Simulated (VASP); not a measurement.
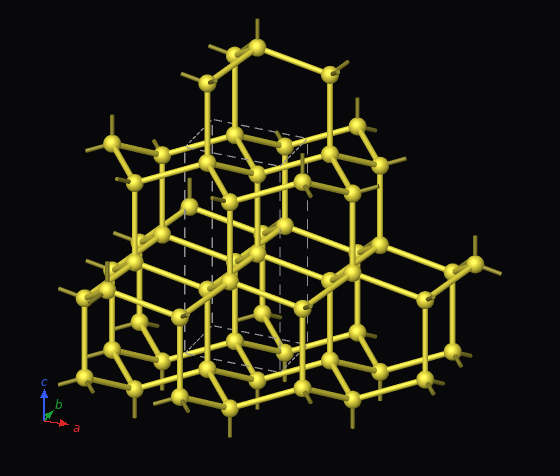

The picture shows a finite piece of the underlying net of a crystal structure, nodes on the atoms' positions. Nodes are coloured by topological kind. Edges to nodes outside the piece are drawn as stubs.

Question: Describe the net.

Answer: A uninodal 4-connected, three-periodic net. It is the lon net, known from lonsdaleite, wurtzite and tridymite.

Question: Give point symbol and coordination sequence.

Answer: 6⁶, sequence 4, 12, 25, 44, 67.

Origin of the net. CuCl (space group P6_3mc, No. 186): an entry of the Crystallography Open Database, as set up for an electronic-structure calculation. Bonds are taken as Cl–Cu below 2.8 Å; no other contact counts. Atoms with one bond or none are removed and atoms with two bonds are replaced by edges, until no such atom is left. Cu and Cl are 4-connected nodes.

The PBE single point behind this (4 atoms in its input) took 1.9 min (wall time) on one MPI rank of Intel Xeon Platinum 8375C (Ice Lake). Launch command: `mpirun -np 1 vasp_std > vasp.out`. The host was shared, so the time is rough.
